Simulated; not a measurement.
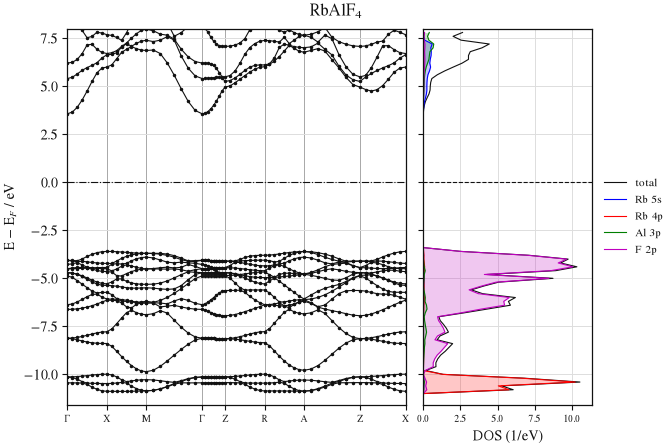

Band structure and density of states of RbAlF₄, space group P4/mmm, 6 atoms in the cell. Level of theory: DFT, PBE, all-electron LAPW, scalar-relativistic, no spin polarisation, 6×6×3 k mesh, Fermi-Dirac smearing of 0.02 eV. Energies are counted from the Fermi level. The path runs straight from each named point to the next. The partial curves are projected on atomic shells; they sum to less than the total at higher energies, where shells without a projector contribute.

An insulator. The gap along this path is 7.17 eV and indirect, from the valence-band top at X to the conduction-band bottom at Γ; the smallest direct gap is 7.63 eV, at Γ. The top valence level at X is a single band, not degenerate (spin aside). The top valence band spans 0.5 eV and the lowest conduction band 3.6 eV. The direct gaps are 9.06 eV at Z, 7.63 eV at Γ and 10.56 eV at M.

The atoms aren't at rest in this cell (largest force 0.7 eV/Å), so the relaxed material can differ.

Timing: the run behind this (6 atoms in its input) took 25 s (wall time) on 2 threads (processor not recorded). The program was a development build.
